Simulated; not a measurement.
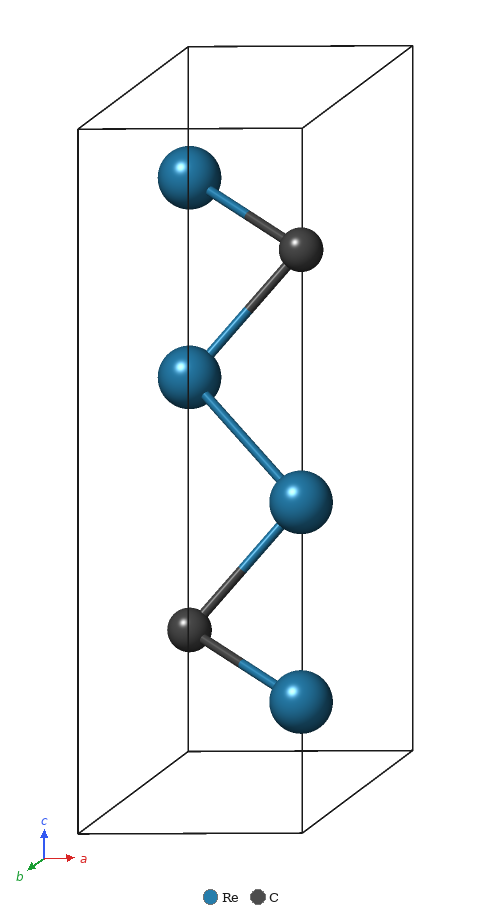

Ball-and-stick drawing of the structure, looking from a general direction. One conventional unit cell is framed, with atoms on its boundary repeated.

Sticks mark C–Re up to 2.71 Å, Re–Re up to 2.78 Å (cut-off distances).

### What composition does the cell have?

Re2C. The cell holds 4 Re, 2 C, counting shared atoms by their share.

### State the lattice type.

Primitive hexagonal.

### What space-group symmetry does the structure have?

P6_3/mmc (No. 194), with Re on 4f and C on 2c.

Origin of the cell: a structure listed in the Materials Project. Earlier steps of the study, as a rule a relaxation of our own, may have changed the cell and positions, so they can lie some per cent off the listed ones. It was run through an electronic-structure code as a DFT input.

Run time: a run of the PBEsol single point behind this (6 atoms in its input) took 47 s of wall time on 2 threads of Arm Neoverse V1, with a peak memory of 0.53 GiB. The host was shared with other jobs. The program was a development build.
